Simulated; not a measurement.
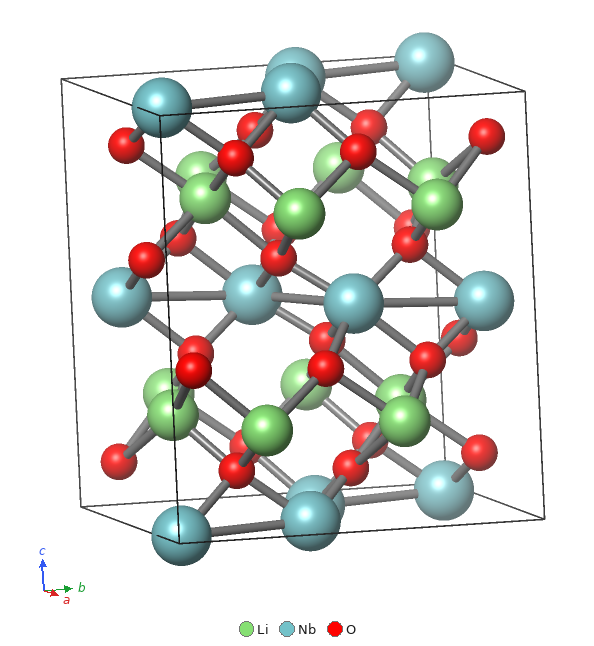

View slightly off an axis, drawn as a ball-and-stick model. The wireframe shows the conventional unit cell. Cell: a = 5.407 Å, b = 8.475 Å, c = 9.168 Å, α = 90.00°, β = 96.74°, γ = 90.00°.

- It has the composition LiNbO3.
- Its lattice is base-centred monoclinic, its space group C2/c (No. 15).
- In the cell are 8 Li, 8 Nb, 24 O, which makes 8 formula units.

It goes back to a structure listed in the Materials Project. It was relaxed at fixed volume with the program, DFT LDA, scalar-relativistic, plane waves, PAW.

At this level of theory the run's own cell isn't at rest (compressed, at 8 GPa), so its distances can differ from those at equilibrium, the more so the softer the solid.

Timing: the LDA fixed-volume relaxation behind this (20 atoms in its input) took 66 s of wall time on 4 threads of Intel Xeon 6975P-C (Granite Rapids), with a peak memory of 1.2 GiB. The host was shared, and the program was a development build.
